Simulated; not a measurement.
**Run report: Ti$_{3}$H, single-point calculation (part 1 of 2)**

Ti$_{3}$H (slab, 8 atoms in the cell), computed with DFT PBE, scalar-relativistic, plane waves, PAW, PAW set soft_1, no spin polarisation.

The structure derives from an entry of the Crystallography Open Database. Figures and captions count atoms from 1; the log counts them from 0 in places.

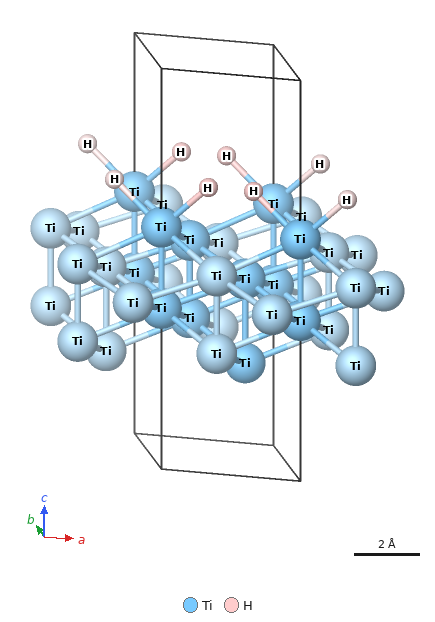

*The structure (ball-and-stick view of the cell of the calculation, with the vacuum cut short, seen slightly off an axis; neighbours outside the cell are drawn fainter). An atom can appear more than once, as a periodic image.*

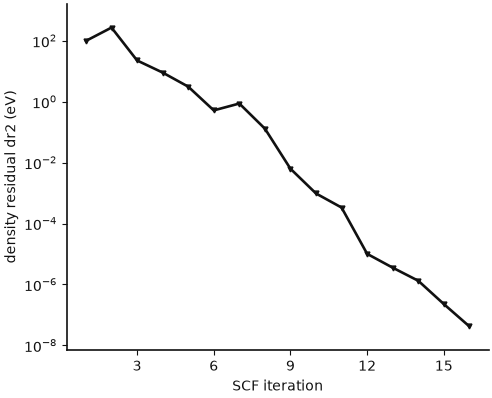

*Convergence of the self-consistent field: density residual dr2 against the SCF iteration.*

The residual comes down, with one marked jump up, by a factor of about 2.5, at step 2.

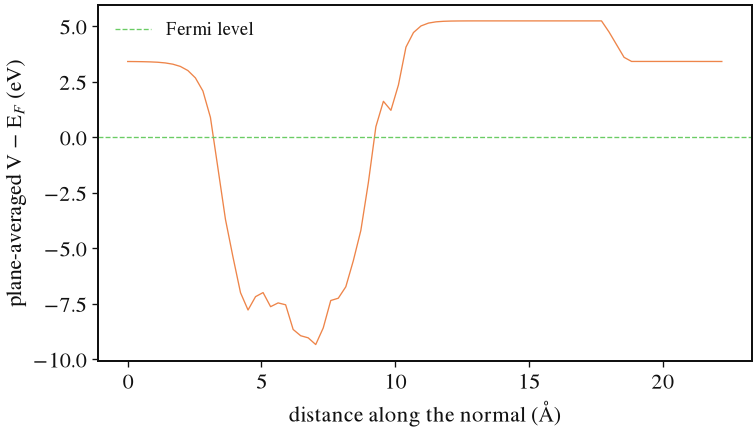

*Plane average of the electrostatic potential energy of an electron across the cell, from the Fermi level.*

The vacuum level lies 5.24 eV above the Fermi level on the upper side and 3.41 eV on the lower.

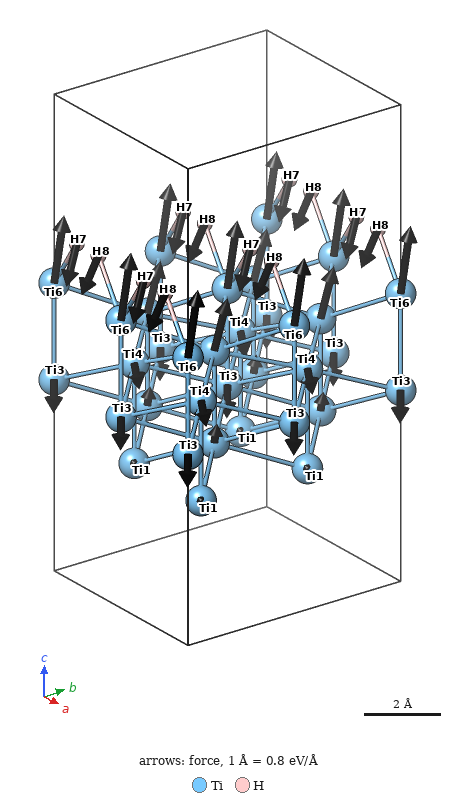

*Forces on the atoms as black arrows (ball-and-stick view of the 2 × 2 repeat of the cell, with the vacuum cut short, seen slightly off an axis; atoms are numbered from 1 in the order of the input).*

The largest act on Ti6 (1.47 eV/Å); Ti5 (1.15 eV/Å); H7, H8 (0.94 eV/Å); Ti3 (0.73 eV/Å), among others. The geometry is not a stationary point of this energy.

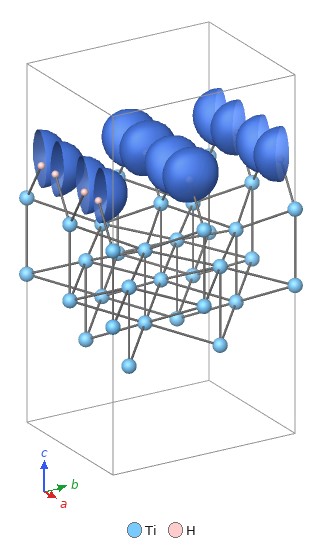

*Isosurface of the ELF at 0.85 (blue), seen slightly off an axis. Core shells and regions of very low density are left out. Sticks mark near contacts.*

The ELF exceeds this value in two regions around hydrogen nuclei, counted in one cell of 8 atoms.  Values along some short contacts: Ti–H (2.10 Å): the ELF climbs to about 1 towards the hydrogen, as it does in any bond to H. Ti–Ti (2.49 Å): the ELF is about 0.15 at the midpoint; no shared electron pair. The fields are those of the smooth PAW valence density.

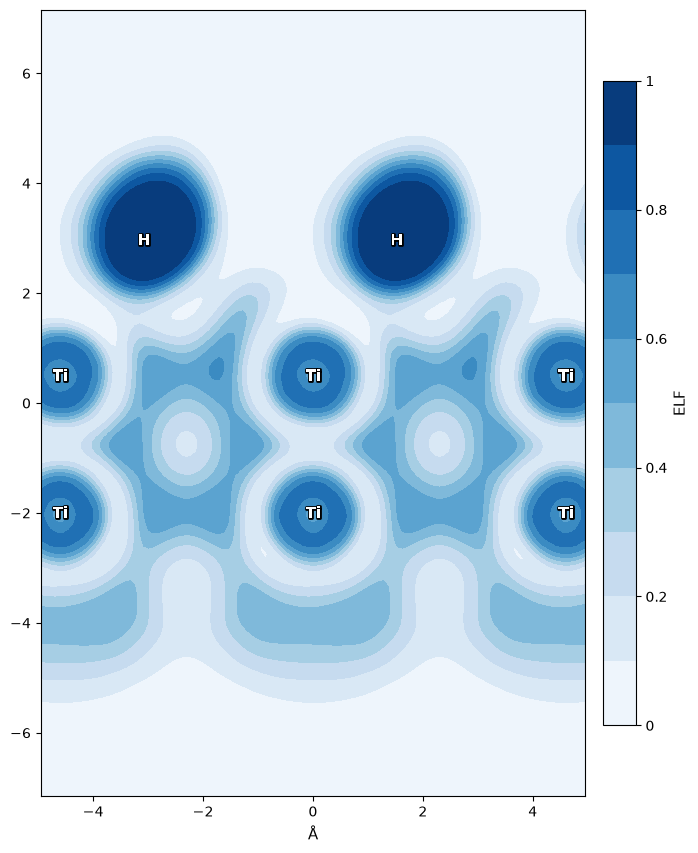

*Electron localisation function on the (11̄0) plane of the calculation cell, a cut from vacuum to vacuum.*

Atoms in the plane: Ti and H. Ti–Ti (2.49 Å): the ELF is about 0.15 at the midpoint; no shared electron pair. The strong features right at Ti lie inside the PAW spheres (semicore, d or f shells) and say nothing about bonding.

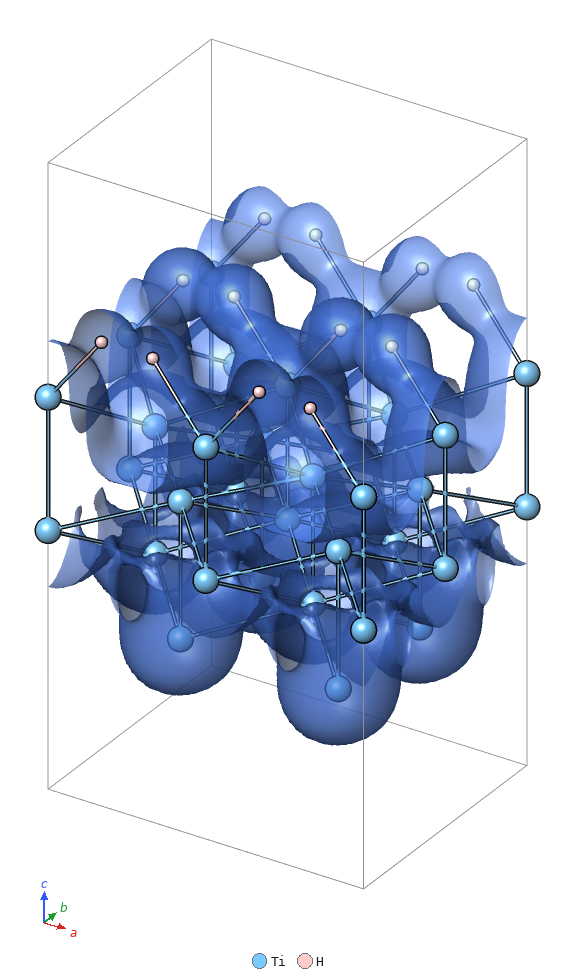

*Isosurface of the valence electron density at 0.2 e/Å³ (blue), seen slightly off an axis. Sticks mark near contacts.*

At this value the density is joined into sheets; it holds about 90 % of the electrons treated as valence (semicore included). On the grid the lowest density along these lines, outside the cores, is 0.31 e/Å³ (Ti–H, 2.10 Å), 0.29 e/Å³ (Ti–Ti, 2.49 Å), 0.23 e/Å³ (Ti–Ti, 2.62 Å) and 0.23 e/Å³ (Ti–Ti, 2.71 Å).

These pictures come from the run below.

## Input
```yaml
crystal:
  lattice:
    - [4.6037402164, 0.0, 0.0]
    - [-2.3018701082, 3.9869559799, 0.0]
    - [0.0, 0.0, 22.4968206792]
  atoms:
    - { symbol: Ti, position: [0.6666666667, 0.3333333333, 0.1778029019] }
    - { symbol: Ti, position: [0.3333333333, 0.6666666667, 0.2195747837] }
    - { symbol: Ti, position: [0.0, 0.0, 0.2613466656] }
    - { symbol: Ti, position: [0.6666666667, 0.3333333333, 0.2980472718] }
    - { symbol: Ti, position: [0.3333333333, 0.6666666667, 0.3304570052] }
    - { symbol: Ti, position: [0.0, 0.0, 0.3776898434] }
    - { symbol: H, position: [0.3376320199, 1.0, 0.4403653663] }
    - { symbol: H, position: [0.6623679801, 1.0, 0.4403653663] }
basis:
  ecutwfc: 420
kpoints:
  mp_grid: { grid: [6, 6, 1] }
hamiltonian:
  xc: pbe
  pseudopotentials: { kind: paw, paw: { folder: soft_1 } }
scf:
  occupations: { method: gaussian, width: 0.1 }
output:
  forces: true
  eigenvalues: true
  write_density: true
  write_potential: true
  elf: true
  volumetric_format: npy
efield:
  axis: 3
  dipole_correction: true
  ramp_width: 0.04
```

Launch command:
```bash
dft run input.yaml --threads 1 --pin off --max-ram 3072MiB --backend cpu --events-out ev --progress --plain --runs-dir out
```

## The program's output
```
Engine: dft, aarch64-unknown-linux-gnu
Pseudopotentials: kind: paw
Pseudopotential: Ti, paw, valence charge 12, recommended cutoff 420 eV (normal), [file]
Pseudopotential: H, paw, valence charge 1, recommended cutoff 420 eV (normal), [file]
Functional definition: PBE
  parameter kappa = 0.804
  parameter beta = 0.06672455060314922
  exchange = pbe_x(kappa = kappa, mu = beta*pi^2/3)
  correlation = pbe_c(beta = beta)
Crystal: 8 atoms, lattice volume = 412.927 Å³
Basis set: ecut = 420 eV, 8133 PW (Γ), exchange–correlation on 64×64×320 points (8 copies of the dense FFT grid, shifted against one another)
Bands: 45, of which v1, the nominal top of the filled ones, is band 37 counted from 1 (36 counted from 0)
Symmetry: 2 space group operations
Space group: Cm (ITA 8), of the structure as read, at distance tolerance 7.4e-5 Å
k-points: 13 of 36 (time reversal used)
Non-local potential: Ti, projectors of the file, l = 0: 3, l = 1: 2, l = 2: 3, l = 3: 1
Non-local potential: H, projectors of the file, l = 0: 2, l = 1: 1
PAW form: soft (Blöchl's): semilocal exchange-correlation on the pseudo side does not see the compensation charge
PAW one-centre angular grid: Ti, 590 points (default); XC on 64 Gauss nodes
PAW one-centre angular grid: H, 110 points (default); XC on 64 Gauss nodes
Initial density: superposition of atomic densities (neutral atoms: chi_scale 0, normalization atom)
Initial wavefunctions: pseudopotential atomic-orbital guess
Functional: x = pbe(κ = 0.804, μ = 0.2195149727645171), c = pbe(β = 0.06672455060314922)
```

The PBE single point behind this (8 atoms in its input) needed 57 s of wall time on one thread of Arm Neoverse V1, with a peak memory of 0.55 GiB. The host was shared, and the program was a development build.
